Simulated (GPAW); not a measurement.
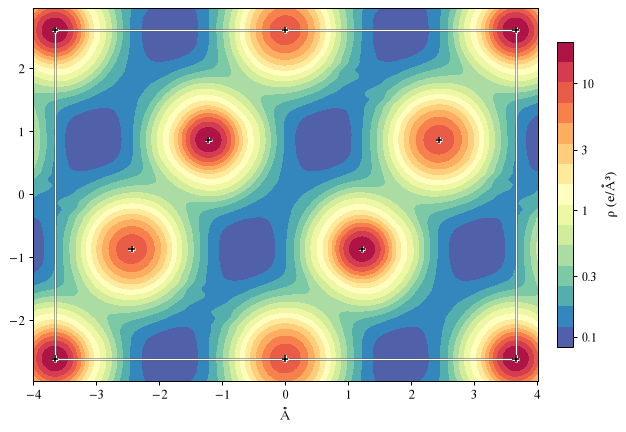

The valence charge density (pseudo) on a plane through atoms (crosses mark nuclei in the plane).

Computed with GPAW, Kohn-Sham DFT of a periodic cell, PBEsol, PAW data sets made by gpaw-setup for the functional.

Candidates:
A. BaTiO3, a = 4.01 Å, b = 4.01 Å, c = 4.01 Å, α = 90.00°, β = 90.00°, γ = 90.00°. Space group Pm-3m; computed pressure about −3 GPa in this cell.
B. TiO, a = 3.03 Å, b = 3.03 Å, c = 3.24 Å, α = 90.00°, β = 90.00°, γ = 120.00°. Space group P-6m2; computed pressure about −40 GPa in this cell.
C. CoO, a = 3.01 Å, b = 3.01 Å, c = 7.32 Å, α = 90.00°, β = 90.00°, γ = 120.00°. Space group R-3m; a cell that goes back to a database of computed crystals (as listed there, or changed since), not necessarily the ambient phase; computed pressure about −8 GPa in this cell; spin-polarised.

**Which system is this?**

Candidate C: CoO on the (110) plane of the conventional cell, which holds Co and O. Co–O (2.12 Å): ρ at the midpoint is about 0.42 e/Å³.

Cost: 3 timed runs behind this (PBEsol single point; inputs of 2 to 5 atoms) took 32 s to 1.9 min of wall time each, on one thread of various Arm Neoverse and Intel Xeon processors. The hosts were shared with other jobs.
